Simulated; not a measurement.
## CaO: geometry relaxation (part 1 of 3)

- system: CaO (slab, 28 atoms in the cell)
- method: DFT PBEsol, scalar-relativistic, plane waves, PAW, no spin polarisation

The structure derives from an entry of the Crystallography Open Database. The input holds or restrains some coordinates. It belongs to a series of runs on one base structure; here: stripe of 2 of 4 rows, two steps.

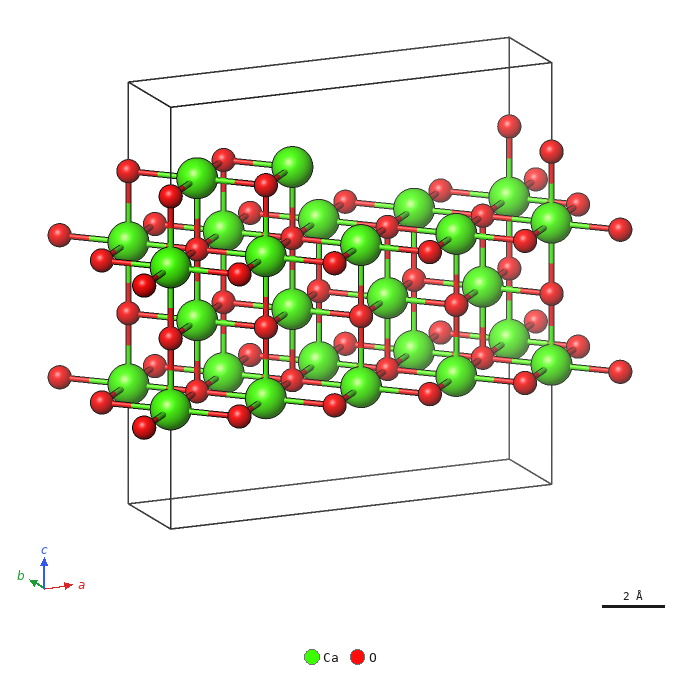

Figure 1. The input geometry (ball-and-stick view of the cell of the calculation, with the vacuum cut short, seen slightly off an axis; bonded neighbours outside the cell are drawn too).

Key numbers

```csv
quantity,value
outcome,converged under the restraints of the input
electrons treated,224
free energy,−33006.6204 eV
Fermi energy,2.322 eV
gap on the k-point mesh,0.33 eV
final volume,870.42 Å³
"largest force (length of the vector) at the end, held atoms and coordinates included",0.338 eV/Å
hardware,"4 threads of Arm Neoverse V2, 128 GiB of memory available, shared host"
wall time,7.9 min (CPU time 31 min)
peak memory,2.8 GiB
```

The program warns: the density in the vacuum is higher than it should be, so vacuum levels may be off; the exchange-correlation potential is rough where the density is thin.

Input file
```yaml
crystal:
  lattice:
    - [13.483512007, 0.0, 0.0]
    - [0.0, 3.3708780018, 0.0]
    - [0.0, 0.0, 19.1507120808]
  atoms:
    - { symbol: Ca, position: [0.0, 0.0, 0.0783260692] }
    - { symbol: Ca, position: [0.125, 0.5, 0.2027898846] }
    - { symbol: O, position: [0.0, 0.0, 0.2027898846] }
    - { symbol: O, position: [0.125, 0.5, 0.0783260692] }
    - { symbol: Ca, position: [0.25, 0.0, 0.0783260692] }
    - { symbol: Ca, position: [0.375, 0.5, 0.2027898846] }
    - { symbol: O, position: [0.25, 0.0, 0.2027898846] }
    - { symbol: O, position: [0.375, 0.5, 0.0783260692] }
    - { symbol: Ca, position: [0.5, 0.0, 0.0783260692] }
    - { symbol: Ca, position: [0.625, 0.5, 0.2027898846] }
    - { symbol: O, position: [0.5, 0.0, 0.2027898846] }
    - { symbol: O, position: [0.625, 0.5, 0.0783260692] }
    - { symbol: Ca, position: [0.75, 0.0, 0.0783260692] }
    - { symbol: Ca, position: [0.875, 0.5, 0.2027898846] }
    - { symbol: O, position: [0.75, 0.0, 0.2027898846] }
    - { symbol: O, position: [0.875, 0.5, 0.0783260692] }
    - { symbol: Ca, position: [0.0, 0.0, 0.3272537001] }
    - { symbol: O, position: [0.125, 0.5, 0.3272537001] }
    - { symbol: Ca, position: [0.25, 0.0, 0.3272537001] }
    - { symbol: O, position: [0.375, 0.5, 0.3272537001] }
    - { symbol: Ca, position: [0.5, 0.0, 0.3272537001] }
    - { symbol: O, position: [0.625, 0.5, 0.3272537001] }
    - { symbol: Ca, position: [0.75, 0.0, 0.3272537001] }
    - { symbol: O, position: [0.875, 0.5, 0.3272537001] }
    - { symbol: Ca, position: [0.125, 0.5, 0.4517175155] }
    - { symbol: O, position: [0.0, 0.0, 0.4517175155] }
    - { symbol: Ca, position: [0.375, 0.5, 0.4517175155] }
    - { symbol: O, position: [0.25, 0.0, 0.4517175155] }
basis:
  ecutwfc: 420
kpoints:
  mp_grid: { grid: [2, 8, 1] }
hamiltonian:
  xc: pbesol
scf:
  occupations: { method: gaussian, width: 0.05 }
output:
  forces: true
  eigenvalues: true
  populations: true
  write_density: true
  write_potential: true
  elf: true
  volumetric_format: npy
relax:
  adjacent_minimum: "off"
  f_tol: 0.02
  max_steps: 45
  constraints: [{ sites: [0, 3, 4, 7, 8, 11, 12, 15] }]
efield:
  axis: 3
  dipole_correction: true
  ramp_width: 0.04
```

Command:
```bash
dft run input.yaml --threads 4 --pin off --max-ram 9216MiB --backend cpu --events-out ev --progress --plain --runs-dir out
```

The program's output
```
Engine: dft, aarch64-unknown-linux-gnu
Pseudopotentials: kind: paw
Pseudopotential: Ca, paw, valence charge 10, recommended cutoff 420 eV (normal), Ca.paw
Pseudopotential: O, paw, valence charge 6, recommended cutoff 420 eV (normal), O.paw
Functional definition: PBEsol
  exchange = pbesol_x
  correlation = pbesol_c
Crystal: 28 atoms, lattice volume = 870.424 Å³
Basis set: ecut = 420 eV, 17075 PW (Γ), exchange–correlation on 192×48×270 points (8 copies of the dense FFT grid, shifted against one another)
Bands: 140, of which v1, the nominal top of the filled ones, is band 112 counted from 1 (111 counted from 0)
Symmetry: 2 space group operations
Space group: Pm (ITA 6), of the structure as read, at distance tolerance 9.5e-5 Å
k-points: 10 of 16
Non-local potential: Ca, projectors of the file, l = 0: 3, l = 1: 2, l = 2: 2
Non-local potential: O, projectors of the file, l = 0: 2, l = 1: 2, l = 2: 1
PAW form: soft (Blöchl's): semilocal exchange-correlation on the pseudo side does not see the compensation charge
PAW frozen core: Ca, regenerated for the run's functional, and the local potential with it (the file was generated under x = pbe(κ = 0.804, μ = 0.2195149727645171), c = pbe(β = 0.06672455060314922))
PAW frozen core: O, regenerated for the run's functional, and the local potential with it (the file was generated under x = pbe(κ = 0.804, μ = 0.2195149727645171), c = pbe(β = 0.06672455060314922))
PAW one-centre angular grid: Ca, 110 points (default); XC on 64 Gauss nodes
PAW one-centre angular grid: O, 110 points (default); XC on 64 Gauss nodes
Initial density: superposition of atomic densities (neutral atoms: chi_scale 0, normalization atom), corrected by the library's trained network
Initial wavefunctions: pseudopotential atomic-orbital guess
Functional: x = pbesol(κ = 0.804, μ = 0.12345679012345678), c = pbesol(β = 0.046)
SCF iter   1: F=—  HF=-33004.862350 eV  |F-HF|=—  |Δ(HF+E_count)|=         —  Δρ=1.21e-2  dr2=4.01e0  ethr=1.77e-3  p=-0.298 e·Å  D=-6.20e-2 V/Å  ΔV_dip=1.19 eV  dr2_dipole=2.55e-2  V_vac-E_F(+/−)=4.03/2.84 eV  ⟨swp⟩=11.9  Hψ=7558  notcnv=0  defer=140
efield: sawtooth ramp at fractional position 0.7450 (placed from the atoms, in the widest stretch of the axis that holds none; the zero of the levels goes with the place), width 0.0400; the density the first Hamiltonian is built on has a dipole p = -0.298 e·Å; the dipole correction subtracts the counter field D = -6.20e-2 V/Å, which shifts the + side's vacuum level by +1.19 eV against the − side's; the planar-averaged density in the ramp window peaks in size at 7.1e-5 e/Å³
preconditioner: auto → Resta (q_TF=auto, 2.176 Å⁻¹)  ε∞=2.2  [insulator: Δε(μ)=0.273 eV  Ē_g=15.944 eV  σ=0.050 eV  W_gap=1.00  n_scr=150 (ndim 8)  ℏωp=17.6 eV  f_vac=0.506  D(μ)=0.00/eV (n_scr^D=0)  ε∞_Penn≈2.2  vacuum switching on, ρ_ref=1.8e-2 e/Å³]
SCF iter   2: F=—  HF=-33013.092731 eV  |F-HF|=—  |Δ(HF+E_count)|=    8.23e0  Δρ=1.00e-1  dr2=3.87e2  ethr=1.77e-3  p=-0.152 e·Å  D=-3.15e-2 V/Å  ΔV_dip=0.60 eV  dr2_dipole=1.67e-2  V_vac-E_F(+/−)=2.16/1.56 eV  ⟨swp⟩=3.5  Hψ=2329  notcnv=0  defer=219  recentre
SCF iter   3: F=—  HF=-33004.777146 eV  |F-HF|=—  |Δ(HF+E_count)|=    8.32e0  Δρ=1.06e-2  dr2=3.56e0  ethr=1.77e-3  p=-0.268 e·Å  D=-5.57e-2 V/Å  ΔV_dip=1.07 eV  dr2_dipole=1.42e-2  V_vac-E_F(+/−)=4.02/2.95 eV  ⟨swp⟩=3.0  Hψ=2304  notcnv=0  defer=179
SCF iter   4: F=—  HF=-33004.618989 eV  |F-HF|=—  |Δ(HF+E_count)|=   1.58e-1  Δρ=5.74e-3  dr2=7.48e-1  ethr=1.59e-3  p=-0.252 e·Å  D=-5.23e-2 V/Å  ΔV_dip=1.00 eV  dr2_dipole=1.24e-2  V_vac-E_F(+/−)=3.90/2.90 eV  ⟨swp⟩=1.6  Hψ=1625  notcnv=0  defer=179
SCF iter   5: F=—  HF=-33004.543851 eV  |F-HF|=—  |Δ(HF+E_count)|=   7.51e-2  Δρ=5.37e-3  dr2=1.31e-1  ethr=3.34e-4  p=-0.182 e·Å  D=-3.79e-2 V/Å  ΔV_dip=0.72 eV  dr2_dipole=1.19e-3  V_vac-E_F(+/−)=3.84/3.12 eV  ⟨swp⟩=2.1  Hψ=1903  notcnv=0  defer=216
SCF iter   6: F=—  HF=-33004.558739 eV  |F-HF|=—  |Δ(HF+E_count)|=   1.49e-2  Δρ=6.06e-3  dr2=1.24e0  ethr=5.86e-5  p=-0.156 e·Å  D=-3.24e-2 V/Å  ΔV_dip=0.62 eV  dr2_dipole=2.13e-5  V_vac-E_F(+/−)=3.90/3.28 eV  ⟨swp⟩=2.1  Hψ=1771  notcnv=0  defer=216  recentre
SCF iter   7: F=—  HF=-33004.530533 eV  |F-HF|=—  |Δ(HF+E_count)|=   2.82e-2  Δρ=4.72e-3  dr2=1.25e-1  ethr=5.86e-5  p=-0.160 e·Å  D=-3.34e-2 V/Å  ΔV_dip=0.64 eV  dr2_dipole=5.08e-5  V_vac-E_F(+/−)=3.83/3.19 eV  ⟨swp⟩=2.2  Hψ=1973  notcnv=0  defer=215
SCF iter   8: F=—  HF=-33004.522958 eV  |F-HF|=—  |Δ(HF+E_count)|=   7.57e-3  Δρ=2.43e-3  dr2=2.82e-2  ethr=5.56e-5  p=-0.156 e·Å  D=-3.23e-2 V/Å  ΔV_dip=0.62 eV  dr2_dipole=3.07e-8  V_vac-E_F(+/−)=3.84/3.22 eV  ⟨swp⟩=1.0  Hψ=1225  notcnv=0  defer=216
SCF iter   9: F=—  HF=-33004.523841 eV  |F-HF|=—  |Δ(HF+E_count)|=   8.83e-4  Δρ=1.73e-3  dr2=1.26e-1  ethr=1.26e-5  p=-0.158 e·Å  D=-3.29e-2 V/Å  ΔV_dip=0.63 eV  dr2_dipole=3.44e-6  V_vac-E_F(+/−)=3.87/3.24 eV  ⟨swp⟩=1.4  Hψ=1194  notcnv=0  defer=216  recentre
SCF iter  10: F=—  HF=-33004.521498 eV  |F-HF|=—  |Δ(HF+E_count)|=   2.34e-3  Δρ=3.55e-3  dr2=1.38e-1  ethr=1.26e-5  p=-0.157 e·Å  D=-3.27e-2 V/Å  ΔV_dip=0.63 eV  dr2_dipole=4.11e-5  V_vac-E_F(+/−)=3.84/3.21 eV  ⟨swp⟩=2.2  Hψ=1697  notcnv=0  defer=214
SCF iter  11: F=—  HF=-33004.514785 eV  |F-HF|=—  |Δ(HF+E_count)|=   6.71e-3  Δρ=8.61e-4  dr2=1.11e-2  ethr=1.26e-5  p=-0.170 e·Å  D=-3.53e-2 V/Å  ΔV_dip=0.68 eV  dr2_dipole=9.10e-9  V_vac-E_F(+/−)=3.89/3.21 eV  ⟨swp⟩=2.1  Hψ=2119  notcnv=0  defer=212
SCF iter  12: F=—  HF=-33004.514404 eV  |F-HF|=—  |Δ(HF+E_count)|=   3.81e-4  Δρ=2.53e-4  dr2=7.60e-4  ethr=4.98e-6  p=-0.171 e·Å  D=-3.55e-2 V/Å  ΔV_dip=0.68 eV  dr2_dipole=3.96e-7  V_vac-E_F(+/−)=3.90/3.22 eV  ⟨swp⟩=2.0  Hψ=1716  notcnv=0  defer=212
SCF iter  13: F=—  HF=-33004.514918 eV  |F-HF|=—  |Δ(HF+E_count)|=   5.14e-4  Δρ=1.02e-4  dr2=2.26e-4  ethr=3.39e-7  p=-0.171 e·Å  D=-3.55e-2 V/Å  ΔV_dip=0.68 eV  dr2_dipole=3.22e-7  V_vac-E_F(+/−)=3.90/3.22 eV  ⟨swp⟩=2.0  Hψ=1811  notcnv=0  defer=212
SCF iter  14: F=—  HF=-33004.514903 eV  |F-HF|=—  |Δ(HF+E_count)|=   1.48e-5  Δρ=3.52e-5  dr2=1.12e-5  ethr=1.01e-7  p=-0.170 e·Å  D=-3.54e-2 V/Å  ΔV_dip=0.68 eV  dr2_dipole=8.81e-9  V_vac-E_F(+/−)=3.90/3.22 eV  ⟨swp⟩=2.0  Hψ=1738  notcnv=0  defer=212
SCF iter  15: F=-33004.514899 eV  HF=-33004.514903 eV  |F-HF|=3.72e-6  |Δ(HF+E_count)|=   7.76e-9  Δρ=1.93e-5  dr2=5.29e-6  ethr=4.46e-9  p=-0.170 e·Å  D=-3.54e-2 V/Å  ΔV_dip=0.68 eV  dr2_dipole=1.68e-9  V_vac-E_F(+/−)=3.90/3.22 eV  ⟨swp⟩=27.8  Hψ=16645  notcnv=0
WARN: efield: at this solve's end the planar-averaged density reaches 1.84e-5 e/Å³ inside the ramp window [0.6928, 0.8372] (bound 1e-5 e/Å³); by the running means of the window's planes the mean density over a ramp is at most 1.60e-5 e/Å³, which is held to the bound (the quickstart, § The vacuum guard, A window that rings); the window's nearer edge stands 4.62 Å from this solve's nearest atom along the axis. Its work functions, free energy, forces, stress, dipole, levels and responses can be off, and this figure does not tell by how much. A short vacuum, a low `basis.ecutwfc` or `basis.ecutrho_ratio` and negative occupations (`scf.occupations.method`) can put density there. See the manual's quickstart, § The vacuum guard
SCF 1 converged in 15 iterations: F = -33004.514899 eV  dr2 = 5.29e-6
  greatest PAW one-centre occupation: 0.996 electrons in one spin orbital (limit 2), on the Ca atom at site 26 (counted from 0), in its partial waves of l = 0
relax step   1: F+E_penalty+E_count = -33004.51489909 eV  Δ(F+E_penalty+E_count) = +0.000e0 eV  max|allowed force component| = 2.108e0 eV/Å  Δτ_max = 0.0000 Å  (15 SCF iters, dr2 threshold 1.00e-5 eV, accepted)
Initial density: handed on by an earlier stage of this run
Initial wavefunctions: those handed on with the density
iter 1 solved again at ethr=1.21e-3 eV; its pass at ethr=3.10e-3 eV (dr2=2.70e0 eV) is discarded
SCF iter   1: F=—  HF=-33006.683171 eV  |F-HF|=—  |Δ(HF+E_count)|=         —  Δρ=1.32e-2  dr2=2.69e0  ethr=1.21e-3  p=-0.170 e·Å  D=-3.54e-2 V/Å  ΔV_dip=0.68 eV  dr2_dipole=3.42e-3  V_vac-E_F(+/−)=4.17/3.49 eV  ⟨swp⟩=1.0  Hψ=5445  notcnv=0  defer=145
efield: sawtooth ramp at fractional position 0.7450 (handed on by an earlier solve), width 0.0400; the density the first Hamiltonian is built on has a dipole p = -0.170 e·Å; the dipole correction subtracts the counter field D = -3.54e-2 V/Å, which shifts the + side's vacuum level by +0.68 eV against the − side's; the planar-averaged density in the ramp window peaks in size at 1.9e-5 e/Å³
preconditioner: auto → Resta (q_TF=auto, 2.176 Å⁻¹)  ε∞=2.2  [insulator: Δε(μ)=0.897 eV  Ē_g=15.996 eV  σ=0.050 eV  W_gap=1.00  n_scr=150 (ndim 8)  ℏωp=17.6 eV  f_vac=0.510  D(μ)=0.00/eV (n_scr^D=0)  ε∞_Penn≈2.2  vacuum switching on, ρ_ref=1.9e-2 e/Å³]
SCF iter   2: F=—  HF=-33008.505419 eV  |F-HF|=—  |Δ(HF+E_count)|=    1.82e0  Δρ=4.43e-2  dr2=5.40e1  ethr=1.20e-3  p=-0.122 e·Å  D=-2.54e-2 V/Å  ΔV_dip=0.49 eV  dr2_dipole=4.56e-3  V_vac-E_F(+/−)=2.34/1.86 eV  ⟨swp⟩=3.8  Hψ=1815  notcnv=0  defer=145  recentre
SCF iter   3: F=—  HF=-33006.502546 eV  |F-HF|=—  |Δ(HF+E_count)|=    2.00e0  Δρ=1.09e-2  dr2=2.14e0  ethr=1.20e-3  p=-0.166 e·Å  D=-3.44e-2 V/Å  ΔV_dip=0.66 eV  dr2_dipole=3.46e-3  V_vac-E_F(+/−)=4.04/3.38 eV  ⟨swp⟩=3.0  Hψ=2163  notcnv=0  defer=174
SCF iter   4: F=—  HF=-33006.309243 eV  |F-HF|=—  |Δ(HF+E_count)|=   1.93e-1  Δρ=8.47e-3  dr2=1.40e0  ethr=9.54e-4  p=-0.153 e·Å  D=-3.18e-2 V/Å  ΔV_dip=0.61 eV  dr2_dipole=4.14e-3  V_vac-E_F(+/−)=3.86/3.25 eV  ⟨swp⟩=1.0  Hψ=1610  notcnv=0  defer=194
SCF iter   5: F=—  HF=-33006.111004 eV  |F-HF|=—  |Δ(HF+E_count)|=   1.98e-1  Δρ=4.10e-3  dr2=1.47e-1  ethr=6.25e-4  p=-0.105 e·Å  D=-2.18e-2 V/Å  ΔV_dip=0.42 eV  dr2_dipole=1.40e-5  V_vac-E_F(+/−)=3.58/3.16 eV  ⟨swp⟩=2.0  Hψ=1618  notcnv=0  defer=210
SCF iter   6: F=—  HF=-33006.414467 eV  |F-HF|=—  |Δ(HF+E_count)|=   3.03e-1  Δρ=2.04e-2  dr2=1.25e1  ethr=6.58e-5  p=-0.064 e·Å  D=-1.32e-2 V/Å  ΔV_dip=0.25 eV  dr2_dipole=1.66e-2  V_vac-E_F(+/−)=3.02/2.76 eV  ⟨swp⟩=3.0  Hψ=2455  notcnv=0  defer=217  recentre
SCF iter   7: F=—  HF=-33006.086307 eV  |F-HF|=—  |Δ(HF+E_count)|=   3.28e-1  Δρ=3.07e-3  dr2=2.92e-1  ethr=6.58e-5  p=-0.102 e·Å  D=-2.11e-2 V/Å  ΔV_dip=0.40 eV  dr2_dipole=9.04e-5  V_vac-E_F(+/−)=3.48/3.08 eV  ⟨swp⟩=2.0  Hψ=2102  notcnv=0  defer=218
SCF iter   8: F=—  HF=-33006.095025 eV  |F-HF|=—  |Δ(HF+E_count)|=   8.72e-3  Δρ=4.16e-3  dr2=5.31e-1  ethr=6.58e-5  p=-0.111 e·Å  D=-2.31e-2 V/Å  ΔV_dip=0.44 eV  dr2_dipole=1.20e-3  V_vac-E_F(+/−)=3.61/3.17 eV  ⟨swp⟩=2.0  Hψ=1554  notcnv=0  defer=217
SCF iter   9: F=—  HF=-33006.077398 eV  |F-HF|=—  |Δ(HF+E_count)|=   1.76e-2  Δρ=5.23e-4  dr2=6.08e-3  ethr=6.58e-5  p=-0.098 e·Å  D=-2.04e-2 V/Å  ΔV_dip=0.39 eV  dr2_dipole=2.64e-5  V_vac-E_F(+/−)=3.53/3.14 eV  ⟨swp⟩=1.2  Hψ=1530  notcnv=0  defer=217
SCF iter  10: F=—  HF=-33006.077943 eV  |F-HF|=—  |Δ(HF+E_count)|=   5.45e-4  Δρ=3.32e-4  dr2=2.66e-3  ethr=2.71e-6  p=-0.095 e·Å  D=-1.98e-2 V/Å  ΔV_dip=0.38 eV  dr2_dipole=1.09e-5  V_vac-E_F(+/−)=3.53/3.15 eV  ⟨swp⟩=1.5  Hψ=1190  notcnv=0  defer=217
SCF iter  11: F=—  HF=-33006.078007 eV  |F-HF|=—  |Δ(HF+E_count)|=   6.47e-5  Δρ=4.00e-4  dr2=4.93e-3  ethr=1.19e-6  p=-0.093 e·Å  D=-1.93e-2 V/Å  ΔV_dip=0.37 eV  dr2_dipole=4.84e-6  V_vac-E_F(+/−)=3.51/3.14 eV  ⟨swp⟩=2.0  Hψ=1216  notcnv=0  defer=217
SCF iter  12: F=—  HF=-33006.077938 eV  |F-HF|=—  |Δ(HF+E_count)|=   6.94e-5  Δρ=1.44e-4  dr2=6.23e-4  ethr=1.19e-6  p=-0.093 e·Å  D=-1.94e-2 V/Å  ΔV_dip=0.37 eV  dr2_dipole=8.92e-7  V_vac-E_F(+/−)=3.52/3.15 eV  ⟨swp⟩=1.0  Hψ=1183  notcnv=0  defer=217
SCF iter  13: F=—  HF=-33006.077934 eV  |F-HF|=—  |Δ(HF+E_count)|=   3.68e-6  Δρ=1.02e-4  dr2=3.28e-4  ethr=2.78e-7  p=-0.093 e·Å  D=-1.93e-2 V/Å  ΔV_dip=0.37 eV  dr2_dipole=3.66e-7  V_vac-E_F(+/−)=3.52/3.15 eV  ⟨swp⟩=1.0  Hψ=1183  notcnv=0  defer=217
SCF iter  14: F=-33006.077927 eV  HF=-33006.077929 eV  |F-HF|=1.77e-6  |Δ(HF+E_count)|=   5.74e-6  Δρ=1.02e-5  dr2=2.15e-6  ethr=4.46e-8  p=-0.093 e·Å  D=-1.93e-2 V/Å  ΔV_dip=0.37 eV  dr2_dipole=3.71e-9  V_vac-E_F(+/−)=3.52/3.15 eV  ⟨swp⟩=24.5  Hψ=13884  notcnv=0
WARN: efield: at this solve's end the planar-averaged density reaches 1.86e-5 e/Å³ inside the ramp window [0.6928, 0.8372] (bound 1e-5 e/Å³); by the running means of the window's planes the mean density over a ramp is at most 1.82e-5 e/Å³, which is held to the bound (the quickstart, § The vacuum guard, A window that rings); the window's nearer edge stands 4.60 Å from this solve's nearest atom along the axis. Its work functions, free energy, forces, stress, dipole, levels and responses can be off, and this figure does not tell by how much. A short vacuum, a low `basis.ecutwfc` or `basis.ecutrho_ratio` and negative occupations (`scf.occupations.method`) can put density there. See the manual's quickstart, § The vacuum guard
SCF 2 converged in 14 iterations: F = -33006.077927 eV  dr2 = 2.15e-6
[... from here on the iterations of each SCF are left out, up to the last one ...]
relax step   2: F+E_penalty+E_count = -33006.07792687 eV  Δ(F+E_penalty+E_count) = -1.563e0 eV  max|allowed force component| = 1.470e0 eV/Å  Δτ_max = 0.1949 Å  (14 SCF iters, dr2 threshold 1.00e-4 eV, accepted)
[... from here on the SCF iterations and repeated set-up lines of each step are left out, up to the last step ...]
SCF 3 converged in 7 iterations: F = -33006.465743 eV  dr2 = 7.91e-6
relax step   3: F+E_penalty+E_count = -33006.46574330 eV  Δ(F+E_penalty+E_count) = -3.878e-1 eV  max|allowed force component| = 1.105e0 eV/Å  Δτ_max = 0.1950 Å  (7 SCF iters, dr2 threshold 1.00e-4 eV, accepted)
SCF 4 converged in 7 iterations: F = -33006.593095 eV  dr2 = 8.69e-5
relax step   4: F+E_penalty+E_count = -33006.59309528 eV  Δ(F+E_penalty+E_count) = -1.274e-1 eV  max|allowed force component| = 3.435e-1 eV/Å  Δτ_max = 0.0724 Å  (7 SCF iters, dr2 threshold 1.00e-4 eV, accepted)
SCF 5 converged in 7 iterations: F = -33006.561612 eV  dr2 = 2.32e-6
```
